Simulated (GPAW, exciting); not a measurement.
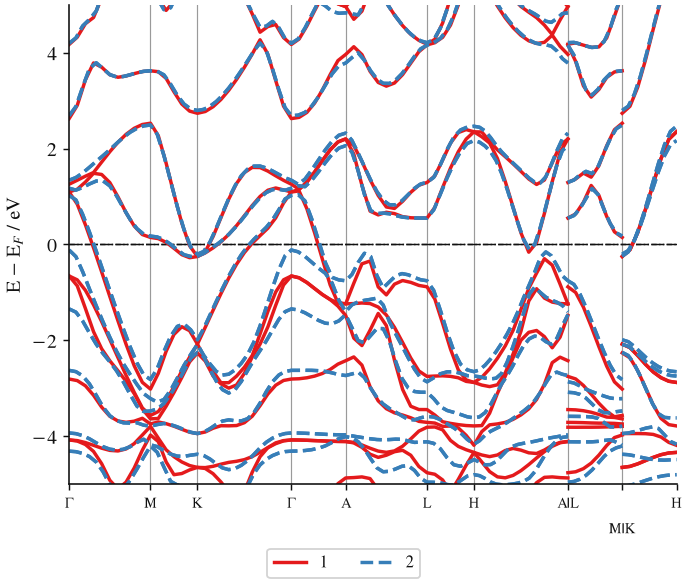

Band structures of CdI2-type PtTe2, space group P-3m1, 3 atoms in the cell (a = 4.010 Å, c = 5.201 Å (hexagonal axes)), by two methods on the same cell. Each is counted from its own Fermi level.

### Which curve is which? The methods: LDA+SOC (GPAW), LDA (exciting).

1 is LDA (exciting); 2 is LDA+SOC (GPAW). LDA (exciting) gives a metal and LDA+SOC (GPAW) gives a metal. Spin-orbit coupling splits levels that are degenerate without it.

Settings. LDA (exciting): all-electron LAPW+lo, shipped species files, valence relativity iora*, no spin polarisation, no spin-orbit coupling, 8×8×5 k mesh, Fermi-Dirac smearing of 0.05 eV (exciting). LDA+SOC (GPAW): the program's PAW data sets (release 1.2.1) made for this functional, spin-orbit coupling, no magnetisation, 6×6×4 k mesh, 600 eV cutoff, Fermi-Dirac smearing of 0.05 eV (GPAW 26.7.0).

The two runs differ in program as well. LDA+SOC (GPAW): spin-orbit coupling was added after a scalar SCF, so levels and gaps hold it while energy, forces, pressure and moments don't. LDA+SOC (GPAW): this program's spin-orbit splittings come out too wide for heavy elements.

Wall times with 3 atoms in the input: LDA band structure in GPAW, 2.1 min on one thread of Arm Neoverse V1, shared with other jobs.
